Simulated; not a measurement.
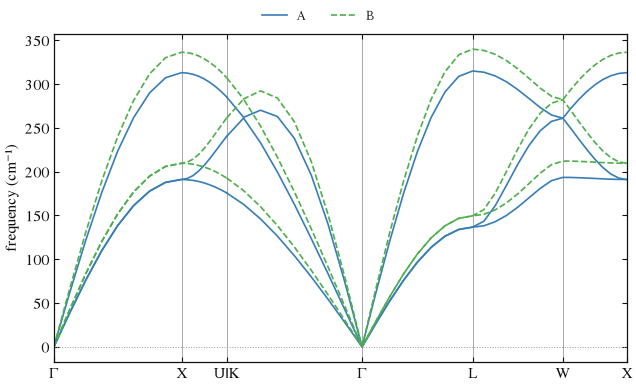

The figure compares two calculations of the phonon dispersion along Γ–X–U|K–Γ–L–W–X. The first is for Al, space group Fm-3m (No. 225).

Starting cell:
```
Al
1.0
     0.00000    2.02153    2.02153
     2.02153    0.00000    2.02153
     2.02153    2.02153    0.00000
Al
1
Cartesian
  0.0000 0.0000 0.0000
```

How it was computed, with an electronic-structure code: harmonic phonon frequencies at points of high symmetry, interpolated from the force constants of a q mesh with the long-range term in polar insulators, imaginary frequencies are negative; plane waves with PAW datasets, Γ-centred k mesh. Level: PBEsol, no spin polarisation.

wave cutoff 420 eV; k mesh 20×20×20; occupations Fermi–Dirac; smearing width 0.15 eV; volume relative to the relaxed cell 1.02; phonon method linear response; q mesh 2×2×2.

In the second, the cell is compressed by 3.9 % in volume, to 15.87 Å³/atom.

Q: Which of A and B is the second calculation, and what did the change do?

A: B. The highest frequency on the path rises from 315.0 to 340.0 cm⁻¹ (+7.9 %) and the lowest frequency at U rises from 175.8 to 192.8 cm⁻¹ (+10 %). The shift of the highest frequency on the path amounts to a Grüneisen parameter of 1.91.

For both, limits of the calculation: levels loosely converged; metal sensitive to the k mesh.

Of two timed runs behind this (PBEsol phonon), the shorter needed 37 s of wall time and the longer 38 s, on one thread of Intel Xeon Platinum 8175M (Skylake/Cascade Lake). Launch command: `dft run input.yaml --threads 1 --pin off --max-ram 3072MiB --backend cpu --events-out ev --progress --plain --runs-dir out`. The hosts were shared, so the times are rough. The program was a development build.
